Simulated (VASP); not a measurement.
# A series of single points on Ge

System: Ge (Ia-3, 8 atoms in the cell).
Method: Kohn-Sham DFT of a periodic cell, PBE, VASP PAW PBE potentials, recommended, no spin polarisation (VASP 6.6.1).

The 7 runs differ only in the geometry, by an even scaling of the cell at fixed fractional positions. The structure derives from a Materials Project entry.

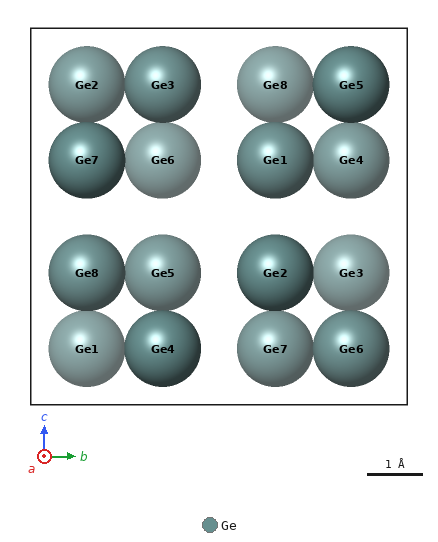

Figure 1. The structure of run 4 (spheres-only view of the cell 2 times as large as that of the calculation, set on its symmetry axes, along the a axis; atoms are numbered from 1 in the order of the input).

**INCAR of run 4**
```
PREC = Accurate
ENCUT = 520
EDIFF = 1E-7
ISMEAR = -1
SIGMA = 0.05
LREAL = False
LASPH = True
NELM = 60
ALGO = Normal
ISIF = 2
LWAVE = False
LCHARG = False
GGA = PE
NBANDS = 66
```

**KPOINTS of run 4**
```
Automatic mesh
0
Gamma
  6 6 6
```

**POSCAR of run 4**
```
Ge
1.0
   -3.4841702800      3.4841702800      3.4841702800
    3.4841702800     -3.4841702800      3.4841702800
    3.4841702800      3.4841702800     -3.4841702800
Ge
8
Direct
    0.2988990800      0.2988990800      0.2988990800
    0.0000000000      0.2011009200      0.5000000000
    0.2011009200      0.5000000000      0.0000000000
    0.5000000000      0.0000000000      0.2011009200
    0.7011009200      0.7011009200      0.7011009200
    0.0000000000      0.7988990800      0.5000000000
    0.7988990800      0.5000000000      0.0000000000
    0.5000000000      0.0000000000      0.7988990800
```

Command:
```bash
cat potpaw_PBE.64/Ge_d/POTCAR > POTCAR
mpirun -np 1 vasp_std > vasp.out
```

Run 6 has the same physical settings and fractional positions; its lattice vectors (Å) are:
```
  -3.530020    3.530020    3.530020
   3.530020   -3.530020    3.530020
   3.530020    3.530020   -3.530020
```

**Results, with one run withheld**

```csv
run,volume per atom (Å³),"free energy per atom, from the lowest run given (meV)",pressure (GPa)
1,19.879,50.36,8.14
2,20.302,31.33,6.20
3,20.725,17.16,4.46
4,21.148,7.37,2.89
5,21.571,1.50,1.48
6,21.994,?,?
7,22.417,0.00,−0.91
```

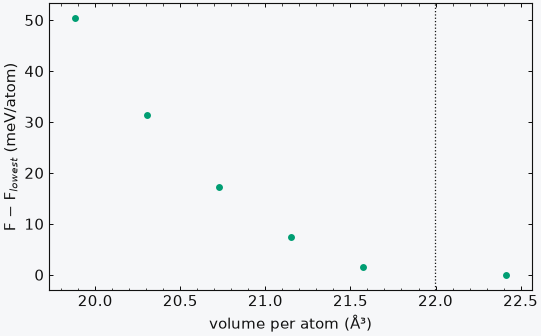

Figure 2. Free energy per atom of the runs given; the dotted line marks run 6.

What should run 6 give?

A cubic polynomial in V^(−2/3) (the Birch–Murnaghan form), fitted to the 6 runs given, misses them by under 0.01 meV per atom. With x = V^(−2/3) − 0.13146 Å⁻², it reads F = 10.76 + 5292.1 x + 6.0508e+05 x² + 1.2047e+06 x³ (meV per atom). At run 6 it gives −0.84 meV per atom, and the run itself gives −0.84. The slope of the fit gives a pressure −dF/dV of 0.26 GPa there, and the run prints 0.21 GPa. The two needn't agree exactly: the fit is approximate, and the printed stress carries an error of its own. The fit has its minimum at 22.088 Å³ per atom, where V d²F/dV² gives 61.3 GPa. Cell shape and fractional positions are held, so this is the stiffness under even scaling; the relaxed bulk modulus wasn't computed.

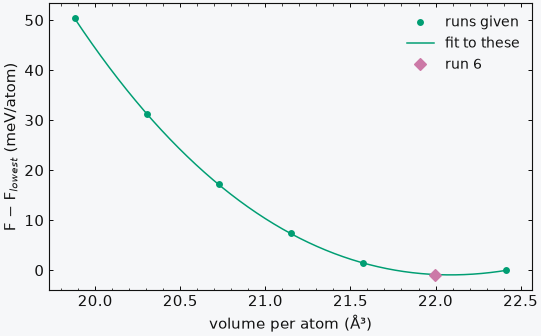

Figure 3. The fit and the withheld run.

**OSZICAR and lines of OUTCAR (run 6)**
```
N       E                     dE             d eps       ncg     rms          rms(c)
DAV:   1     0.135963684217E+04    0.13596E+04   -0.51287E+04  2784   0.473E+03
DAV:   2     0.237477232976E+03   -0.11222E+04   -0.10918E+04  2376   0.111E+03
DAV:   3    -0.101203119595E+02   -0.24760E+03   -0.23727E+03  2456   0.269E+02
DAV:   4    -0.343050332257E+02   -0.24185E+02   -0.23274E+02  2728   0.885E+01
DAV:   5    -0.352271367506E+02   -0.92210E+00   -0.91563E+00  2664   0.191E+01    0.560E+00
DAV:   6    -0.350886511044E+02    0.13849E+00   -0.37118E-01  2704   0.342E+00    0.319E+00
DAV:   7    -0.350268669821E+02    0.61784E-01   -0.23240E-01  3206   0.241E+00    0.370E-01
DAV:   8    -0.350275769714E+02   -0.70999E-03   -0.43049E-02  2640   0.113E+00    0.177E-01
DAV:   9    -0.350280762192E+02   -0.49925E-03   -0.33342E-03  2710   0.281E-01    0.989E-02
DAV:  10    -0.350281234932E+02   -0.47274E-04   -0.18504E-04  2680   0.678E-02    0.362E-02
DAV:  11    -0.350281451870E+02   -0.21694E-04   -0.48203E-05  2590   0.331E-02    0.557E-03
DAV:  12    -0.350281455437E+02   -0.35670E-06   -0.42572E-06  3400   0.126E-02    0.174E-03
DAV:  13    -0.350281456797E+02   -0.13600E-06   -0.12569E-06  2044   0.501E-03    0.123E-03
DAV:  14    -0.350281456120E+02    0.67655E-07   -0.86735E-08  1592   0.185E-03
   1 F= -.35028146E+02 E0= -.35021845E+02  d E =-.126015E-01
[... from OUTCAR:]
  free energy    TOTEN  =       -35.02814561 eV
  energy without entropy =      -35.01554409  energy(sigma->0) =      -35.02184485
 E-fermi :   5.1289     XC(G=0): -10.2551     alpha+bet :-10.7210
  free  energy   TOTEN  =       -35.0281456120 eV
  energy  without entropy=      -35.0155440890  energy(sigma->0) =      -35.02184485
```

Wall-clock times with 8 atoms in the input: PBE single point, 3.7 min; PBE equation of state (6 runs), 3.8 to 5.5 min each. They ran on one MPI rank of Intel Xeon Platinum 8488C (Sapphire Rapids). The times give a sense of scale, and aren't a controlled comparison. The hosts were shared with other jobs.
